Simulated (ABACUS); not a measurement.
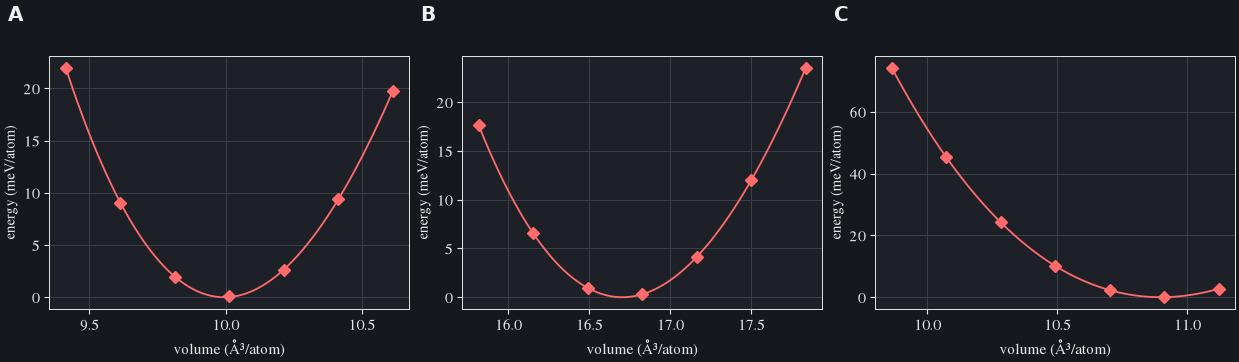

Each panel shows the energy against volume for one of these solids: FeO, Fm-3m (No. 225); MnAu, P4/mmm (No. 123); Ni, Fm-3m (No. 225).

Calculation (ABACUS 3.10.1): DFT in plane waves or numerical atomic orbitals with pseudopotentials, collinear spins; energies at scaled volumes of the given cell, shape and fractions fixed, counted from the fit's minimum, third-order Birch-Murnaghan fit. Level: PBE, collinear spin.

Match the panels to the solids.

Answer. A is FeO (energy from 0.09 meV/atom to 22.00 meV/atom, V0 9.995 Å³/atom, B0 185 GPa); B is MnAu (energy from 0.30 meV/atom to 23.56 meV/atom, V0 16.7 Å³/atom, B0 110 GPa); C is Ni (energy from 0.01 meV/atom to 74.36 meV/atom, V0 10.9 Å³/atom, B0 199 GPa).

For FeO, limits of the calculation: home made orbitals.

For MnAu, limits of the calculation: spin-orbit coupling left out, heavy elements; the atomic fractions, and in a volume scan the shape, are frozen while scaling, which makes layered, chain and framework solids too stiff.

Time and hardware: 24 timed runs behind this (PBE equation of state) took 11 s to 9.5 min of wall time each (median 15 s), on 4 MPI ranks of various AMD EPYC and Intel Xeon processors. Launch command: `OMP_NUM_THREADS=1 mpirun -np 4 abacus > log`. The hosts were shared with other jobs, which can slow a run.
